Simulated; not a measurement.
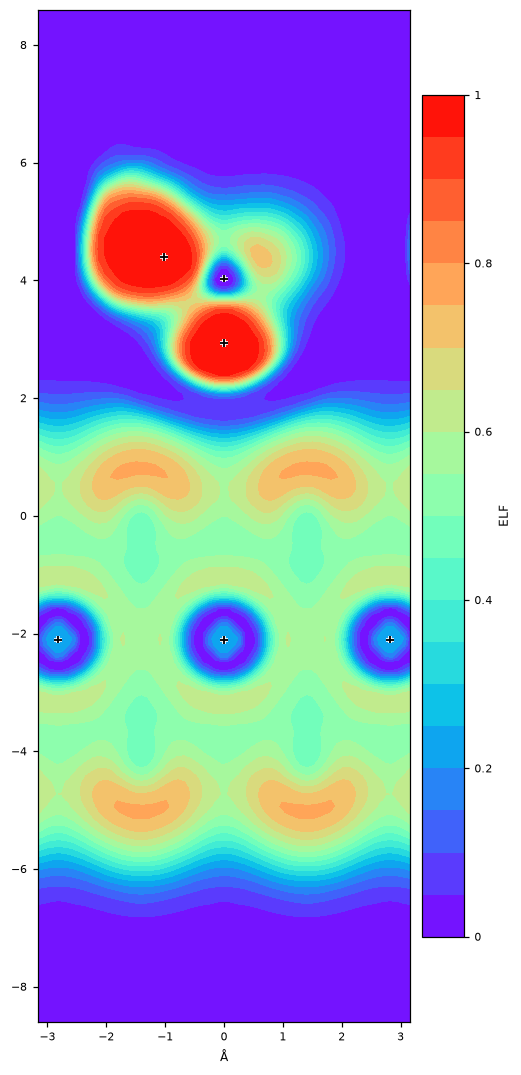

The electron localisation function on a plane through atoms (crosses mark nuclei in the plane).

The calculation used an electronic-structure code, DFT PBE+D3(BJ), scalar-relativistic, plane waves, PAW.

Candidates:
A. LiB12N12 (slab), a = 5.01 Å, b = 5.01 Å, c = 25.62 Å, α = 90.00°, β = 90.00°, γ = 120.00°. The program warned that a starting moment wasn't kept; spin-polarised, but the moments vanished.
B. Al12H4C (slab), a = 5.63 Å, b = 5.63 Å, c = 25.05 Å, α = 90.00°, β = 90.00°, γ = 120.00°. 

> Which system is this?

Candidate B: Al12H4C on the (010) plane of the calculation cell, a cut from vacuum to vacuum, which holds Al, H and C. C–H (1.10 Å): the ELF climbs to about 1 towards the hydrogen, as it does in any bond to H: an ordinary covalent bond to hydrogen. Al–Al (2.82 Å): the ELF peaks at about 0.60 between the atoms.

Run times: of two timed runs behind this (PBE+D3(BJ) relaxation; inputs of 17 to 25 atoms), the shorter needed 42 s of wall time and the longer 4 min, on 4 threads of Arm Neoverse V1. The hosts were shared, so the times are rough. The program was a development build.
